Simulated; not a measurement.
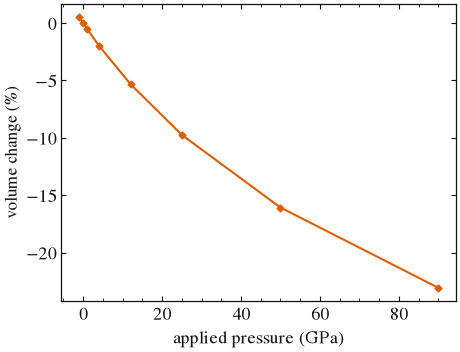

The figure shows the volume change against applied pressure.

Computed with an electronic-structure code: volume, enthalpy and cell of a crystal along a series of hydrostatic pressures at zero temperature, keeping its symmetry; changes are against the given cell; the k mesh follows the cell and the gap; plane waves with PAW datasets, Γ-centred k mesh; energies extrapolated to zero smearing. Level: PBEsol, no spin polarisation.

Question: For which of these solids was it computed?
A. Pt, Fm-3m (No. 225), 15.0 Å³/atom
B. CoSi₂, Fm-3m (No. 225), 12.5 Å³/atom
C. ScAl₂, Fd-3m (No. 227), 17.8 Å³/atom

Answer: B, CoSi₂: volume change from −23.07 % to 0.51 %. The others give: Pt, volume change from −9.98 % to 0.71 %; ScAl₂, volume change from −34.63 % to 1.14 %.

For CoSi₂, limits of the calculation: far from the equilibrium volume; no spin polarisation, a magnetic state may lie lower.

For ScAl₂, limits of the calculation: far from the equilibrium volume.

Cost: 23 timed runs behind this took 4.9 to 44 s of wall time each (median 11 s), on one thread of various AMD EPYC, Arm Neoverse and Intel Xeon processors. The hosts were shared, and the program was a development build.
